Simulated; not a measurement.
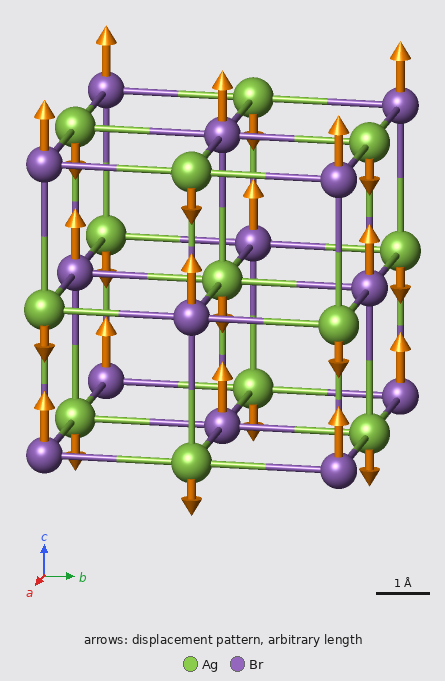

One vibrational mode of a crystal of AgBr relaxed at 2 GPa at the zone centre. The orange arrows give the relative displacements of the atoms. The picture is a ball-and-stick view of the conventional cell (4 times the calculation's cell), seen slightly off an axis. Lengths and directions refer to the drawn axes.

Computed with DFT PBE, scalar-relativistic, plane waves, PAW. Set-up: plane-wave cutoff 420 eV; k-point mesh 8 × 8 × 8; occupations fixed; target pressure 2 GPa; no spin polarisation.

Frequencies are those without the non-analytic (LO–TO) term.

Question: What mode is this, and where does it lie in the spectrum?

Answer: This is the T₁u mode (triply degenerate; one member of the set is drawn) at 84 cm⁻¹, the only optical level, infrared-active by symmetry. The Br sublattice moves against the Ag sublattice, along c; it stretches short Ag–Br bonds (2.88 Å); the kinetic energy is shared as Br 57 %, Ag 43 %. Its infrared intensity is 3.5 (D/Å)²/amu for the set. The value is the transverse one; the longitudinal partner lies at 125 cm⁻¹.

The PBE phonon run behind this needed 52 s (wall time) on one thread of Intel Xeon Platinum 8259CL (Skylake/Cascade Lake), with a peak memory of 0.6 GiB. The command was `dft run input.yaml --threads 1 --pin off --max-ram 1228MiB --backend cpu --events-out ev --progress --plain --runs-dir out`. The host was shared, so the time is rough. The program was a development build.
